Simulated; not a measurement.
System: Ni$_{3}$Se$_{4}$, space group C2/m (No. 12), 7 atoms in the cell, a database entry, rescaled.

```cif
data_structure
_symmetry_space_group_name_H-M 'P 1'
_symmetry_Int_Tables_number 1
_cell_length_a 6.2563
_cell_length_b 6.2563
_cell_length_c 10.3108
_cell_angle_alpha 34.471
_cell_angle_beta 34.471
_cell_angle_gamma 33.295
_cell_volume 112.87
loop_
_atom_site_label
_atom_site_type_symbol
_atom_site_fract_x
_atom_site_fract_y
_atom_site_fract_z
_atom_site_occupancy
Ni1 Ni 0.00000 0.00000 0.00000 1
Ni2 Ni 0.00000 0.00000 0.75000 1
Ni3 Ni 0.00000 0.00000 0.25000 1
Se1 Se 0.33333 0.33333 0.54200 1
Se2 Se 0.66667 0.66667 0.45800 1
Se3 Se 0.33333 0.33333 0.04200 1
Se4 Se 0.66667 0.66667 0.95800 1
```

Method: DFT with r2SCAN, PAW plane waves, Ueff = 4.85 eV on Ni d, no spin polarisation, 6×6×4 k mesh, Fermi-Dirac smearing of 0.026 eV.

What will the band structure look like? The path is Γ–C–C2–Y2–Γ–M2–D–D2–A–Γ–L2.

A metal: bands cross the Fermi level along this path. Bands cross the Fermi level on Γ–C, C–C2, C2–Y2, Y2–Γ, Γ–M2, M2–D, D2–A, A–Γ and Γ–L2, and not on D–D2. At Γ the nearest levels lie 0.34 eV below and 0.10 eV above the Fermi level.

The run has no spin polarisation, so a magnetic state may lie lower. The atoms aren't at rest in this cell (largest force 0.9 eV/Å), so the relaxed material can differ.

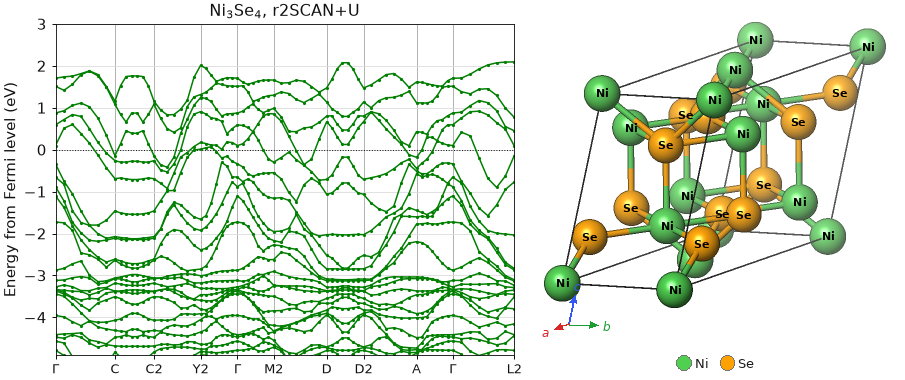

Band structure, beside the structure. Energies are counted from the Fermi level. The path runs straight from each named point to the next.

Run time: the run behind this (7 atoms in its input) took 3.2 min of wall time on one thread of Arm Neoverse V2, with a peak memory of 1.7 GiB. The command was `dft run input.yaml --threads 1 --pin off --max-ram 2560MiB --backend cpu --events-out ev --progress --plain --runs-dir out`. The host was shared, so the time is rough. The program was a development build.
